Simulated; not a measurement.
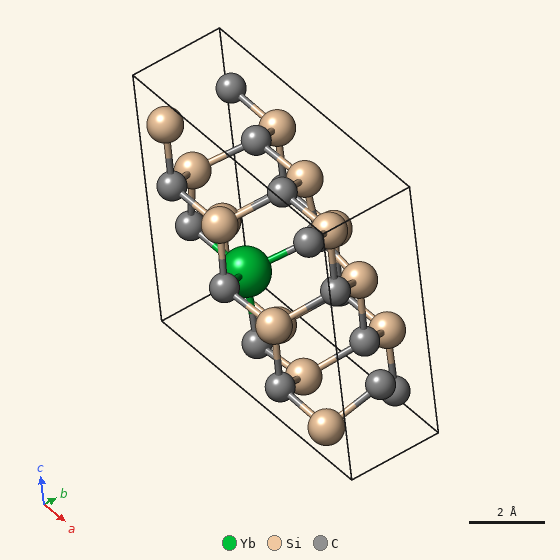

Ball-and-stick drawing of the structure, looking slightly off an axis. Lines trace the edges of the supercell. The host is SiC, in a cell of 32 sites, and the cell is neutral.

### Describe the defect.

Ytterbium on a silicon site (a substitutional impurity). It is bonded to four C in a tetrahedral arrangement at about 2.2 Å.

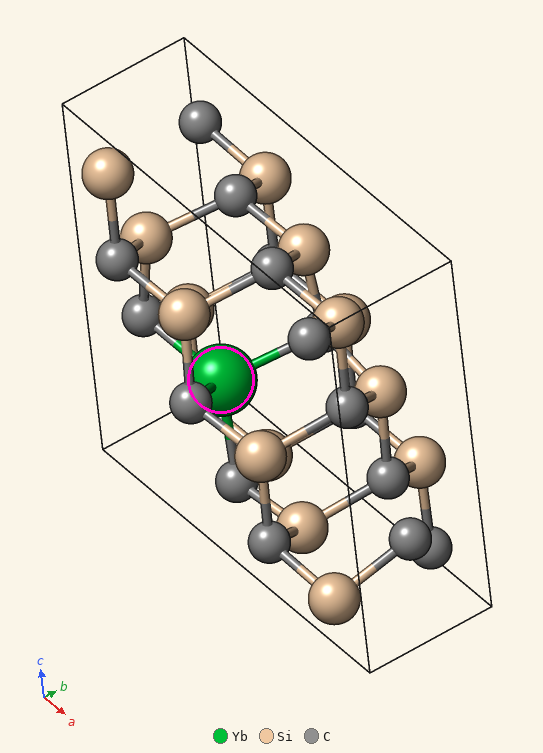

The same cell with a ring at the defect's site.

The atoms were relaxed in the host's cell with DFT PBE+U, scalar-relativistic, plane waves, PAW.

Timing: the PBE+U relaxation behind this (32 atoms in its input) needed 5.8 min of wall time on 8 threads of Arm Neoverse V2, with a peak memory of 1.6 GiB. The machine was shared, and the program was a development build.
